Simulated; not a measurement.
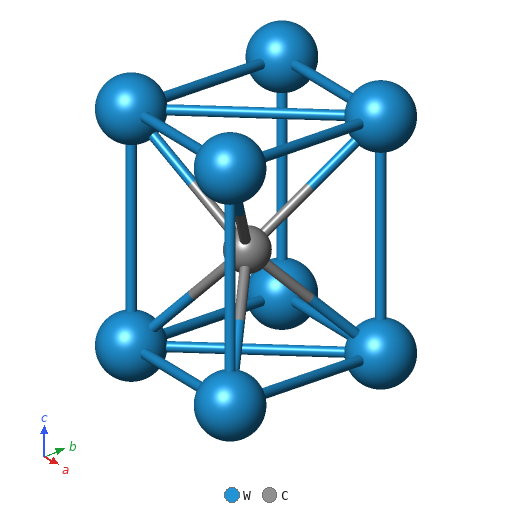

System: WC, space group P-6m2 (No. 187). The picture shows the cell.

Starting cell:
```
CELL_PARAMETERS angstrom
2.90050 0.00000 0.00000
-1.45025 2.51191 0.00000
0.00000 0.00000 2.82900
ATOMIC_POSITIONS crystal
W 0.00000 0.00000 0.00000
C 0.66667 0.33333 0.50000
```

Calculation: one atom of a crystal moved over a plane, all else fixed, by plane-wave density functional theory with PAW datasets, free energies less that of the undisturbed cell. Level: PBEsol, no spin polarisation.

- wave cutoff: 420 eV
- k mesh: 18×18×16
- occupations: Gaussian
- smearing width: 0.15 eV
- k shift: (0, 0, 0) (mesh steps)
- start: as given
- moved atom: 1
- direction 1: (0, 1, 0) (Cartesian unit vector)
- direction 2: (0, 0, 1) (Cartesian unit vector)

Describe the result: the map of the energy change over displacement d2 and displacement d1. The grid: displacement d2 −0.45, −0.225, 0, 0.225, 0.45 Å; displacement d1 −0.45, −0.225, 0, 0.225, 0.45 Å.

At the origin the energy is lower than all eight neighbouring grid points, so a minimum lies at or close to the given structure. The energy change is least, 0.00 eV/cell, at displacement d2 of 0 Å and displacement d1 of 0 Å, and largest, 4.95 eV/cell, at displacement d2 of −0.45 Å and displacement d1 of −0.45 Å (and at equivalent points).

Energy change (eV/cell); rows displacement d1 (Å), columns displacement d2 (Å):
```
        -0.45  -0.225     0  0.225  0.45
 -0.45   4.95    2.56  1.78   2.56  4.95
-0.225   2.36    0.89  0.44   0.89  2.36
     0   1.64    0.38  0.00   0.38  1.64
 0.225   2.15    0.78  0.36   0.78  2.15
  0.45   3.21    1.67  1.17   1.67  3.21
```

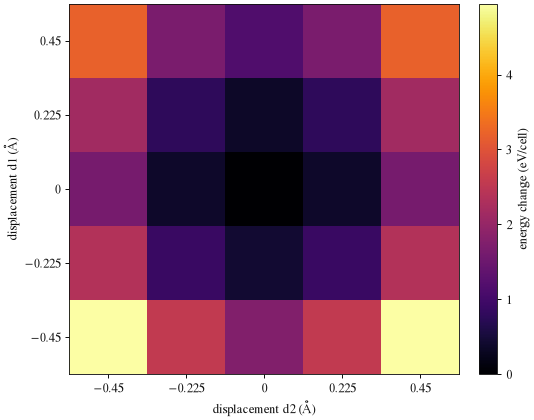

Caveats: atoms far too close at some points of the scan; reference crystal is not relaxed.

Timing: 15 of the runs behind this (PBEsol single point; inputs of 2 atoms) took 8.5 to 52 s of wall time each (median 33 s), on one thread of Arm Neoverse V1. Launch command: `dft run input.yaml --threads 1 --pin off --max-ram 2560MiB --backend cpu --events-out ev --progress --plain --runs-dir out`. The hosts were shared, so the times are rough. The program was a development build.
